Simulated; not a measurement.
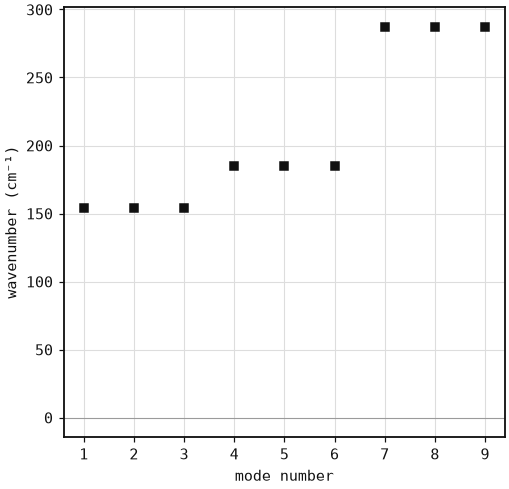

The figure shows the zone-centre optical phonon frequencies (the three acoustic modes are left out).

Computed with an electronic-structure code: harmonic phonon frequencies at the zone centre with atoms at rest in the given cell, without the long-range term of polar modes, the three translations left out, imaginary frequencies are negative; plane waves with PAW datasets, Γ-centred k mesh. Level: PBEsol, no spin polarisation.

> For which of these solids was it computed?
A. Ti₂O, P-3m1 (No. 164), 11.9 Å³/atom
B. AlGa₃N₄, P-43m (No. 215), 10.9 Å³/atom
C. AlCu₃, Fm-3m (No. 225), 12.2 Å³/atom

C, AlCu₃: modes from 154.2 to 287.3 cm⁻¹. The others give: AlGa₃N₄, modes from 188.6 to 708.5 cm⁻¹; Ti₂O, modes from 159.4 to 503.6 cm⁻¹.

For AlCu₃, limits of the calculation: metal sensitive to the k mesh.

For AlGa₃N₄, limits of the calculation: response not fully shown to be converged on the k mesh.

For Ti₂O, limits of the calculation: metal sensitive to the k mesh; no spin polarisation, a magnetic state may lie lower.

Timing: 3 timed runs behind this (PBEsol phonon) took 2.1 to 5.6 min of wall time each, on 1 to 2 threads of AMD EPYC 7R43 (Zen 3) or Intel Xeon 6975P-C (Granite Rapids). The hosts were shared, and the program was a development build.
